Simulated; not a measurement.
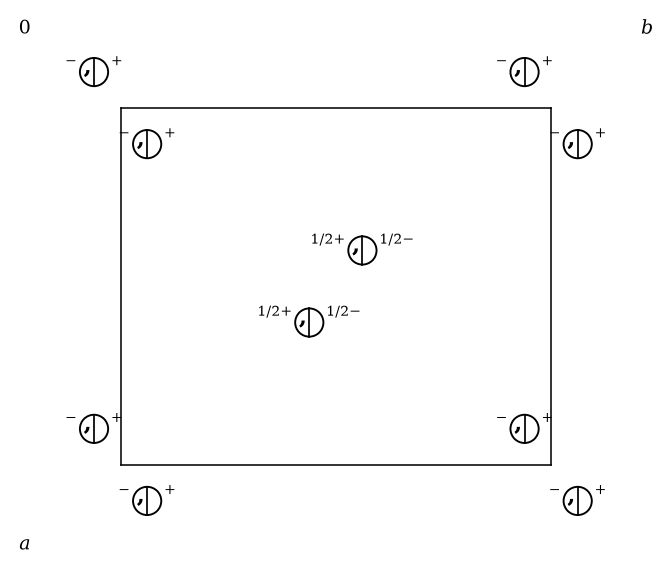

General positions of a space group, projected down c, computed from the operations of a computed or model structure of composition FeSe2.

A circle is a general position, a comma marks the mirror image, + and − with a fraction give the height (along the projection axis: ½+ is ½ plus the coordinate, − is its negative), and a split circle stands for two positions above each other.

Which space group is it?

Answer. Pnnm (No. 58); primitive orthorhombic, point group mmm, 8 general positions a cell.

Write the general positions (in any order).

Answer. x, y, z; −x, −y, −z; −x, −y, z; x, y, −z; x+1/2, −y+1/2, −z+1/2; −x+1/2, y+1/2, z+1/2; −x+1/2, y+1/2, −z+1/2; x+1/2, −y+1/2, z+1/2

Time and hardware: the run behind this (6 atoms in its input) took 22 s on 2 threads (processor not recorded). The program was a development build.
